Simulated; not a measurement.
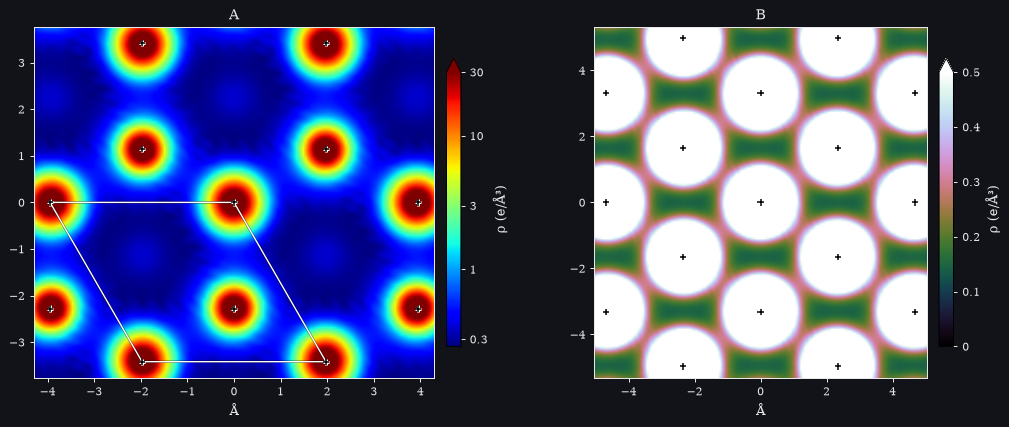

The valence electron density of 2 systems, each on a plane through atoms (crosses mark nuclei in the plane).

These are results of an electronic-structure code, DFT PBEsol, scalar-relativistic, plane waves, PAW, not measurements.

System 1: Au, the (101) plane of the conventional cell. Space group R3m; a structure from a database of computed crystals, not necessarily the ambient phase; changed on purpose from its base cell (atom 1 (Au) moved -0.090 A towards its neighbour atom 2 (Au) at 2.870 A); not relaxed (largest force 0.5 eV/Å); computed pressure about −9 GPa in this cell.

System 2: Co₂Ge, the (001) plane of the conventional cell. Space group P6₃/mmc; a cell that goes back to a database of computed crystals (as listed there, or changed since), not necessarily the ambient phase; computed without spin polarisation.

```
CELL_PARAMETERS angstrom
3.94742 0.00000 0.00000
-1.97371 3.41856 0.00000
0.00000 0.00000 4.93151
ATOMIC_POSITIONS crystal
Co 0.66667 0.33333 0.25000
Co 0.00000 0.00000 0.50000
Co 0.00000 0.00000 0.00000
Co 0.33333 0.66667 0.75000
Ge 0.33333 0.66667 0.25000
Ge 0.66667 0.33333 0.75000
```

Match each panel to its system.

Answer. Panel A is system 2, Co₂Ge: the plane holds Co and Ge. Co–Ge (2.28 Å): the density is about 0.53 e/Å³ at the midpoint. Panel B is system 1, Au: the plane holds Au. Au–Au (2.87 Å): the density is about 0.28 e/Å³ at the midpoint.

Wall time of the runs: PBEsol single point (8 atoms), 91 s on 2 threads of Arm Neoverse V1; PBEsol cell relaxation (6 atoms), 2.8 min on one thread of Arm Neoverse N1. Launch command of the longer: `dft run input.yaml --threads 1 --pin off --max-ram 2560MiB --backend cpu --events-out ev --progress --plain --runs-dir out`. The times give a sense of scale, and aren't a controlled comparison. The hosts were shared, so the times are rough. The program was a development build.
